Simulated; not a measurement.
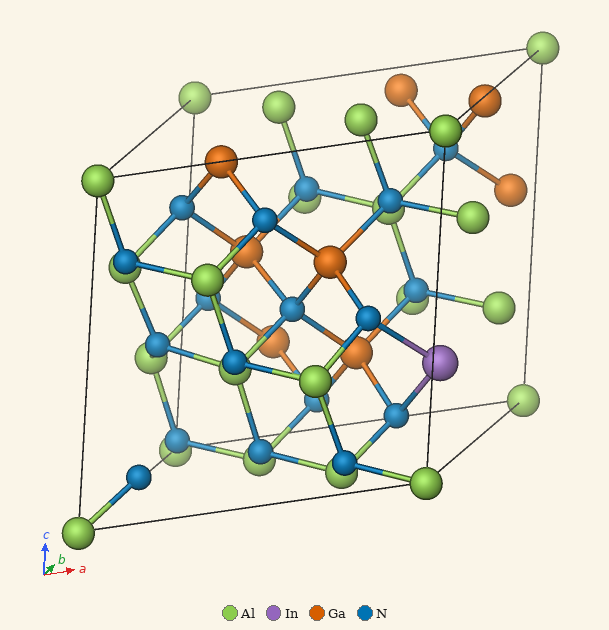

Drawn in the ball-and-stick manner and seen slightly off an axis. One simulation cell is framed, with atoms on its boundary repeated.

Characterise what is shown.

The material is Al₉InGa₈N₁₈. The lattice is rhombohedral (trigonal R) and the space group R3m (No. 160). Content of the cell: 9 Al, 1 In, 8 Ga, 18 N (Z = 1). Around each Al lie four N in a tetrahedral arrangement. Each In atom has four N in a tetrahedral arrangement around it. The coordination shell of Ga holds four N in a tetrahedral arrangement. Numbers of contacts at bonding distance: N 4. The bonds build a three-dimensional framework.

Starting structure: a structure listed in the Materials Project, repeated into a supercell with a point defect put in. The atoms were relaxed in a fixed cell with DFT PBE, scalar-relativistic, plane waves, PAW.

Run time: a run of the PBE relaxation behind this (36 atoms in its input) took 54 s of wall time on 4 threads of Arm Neoverse V1, with a peak memory of 1.4 GiB. The host was shared with other jobs. The program was a development build.
